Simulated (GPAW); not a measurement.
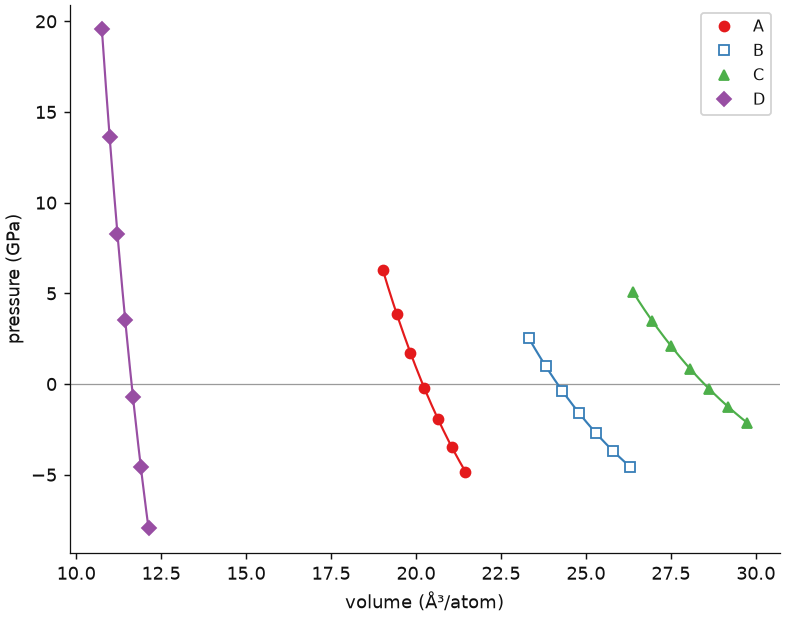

The figure shows the pressure against volume, with one curve for each compound, for CdS, GaN, GaP and HgSe (all in space group F-43m (No. 216)). The labels are replaced by letters.

Computed with GPAW 26.7.0: PAW DFT in plane waves, on a grid or in atomic orbitals, no spin polarisation; energies at scaled volumes of the given cell, shape and fractions fixed, counted from the fit's minimum, third-order Birch-Murnaghan fit. Level: PBEsol with D4.

occupations Fermi–Dirac; smearing width 0.05 eV; potentials PAW data sets made by gpaw setup for the functional.

**Which letter stands for which compound?**

A: GaP; B: CdS; C: HgSe; D: GaN.

Keep in mind: spin-orbit coupling left out, heavy elements (HgSe).

Run times: 4 timed runs behind this (PBEsol+D4 equation of state; inputs of 2 atoms) took 53 to 83 s of wall time each, on one thread of Arm Neoverse V2 or Intel Xeon Platinum 8488C (Sapphire Rapids). The hosts were shared with other jobs, which can slow a run.
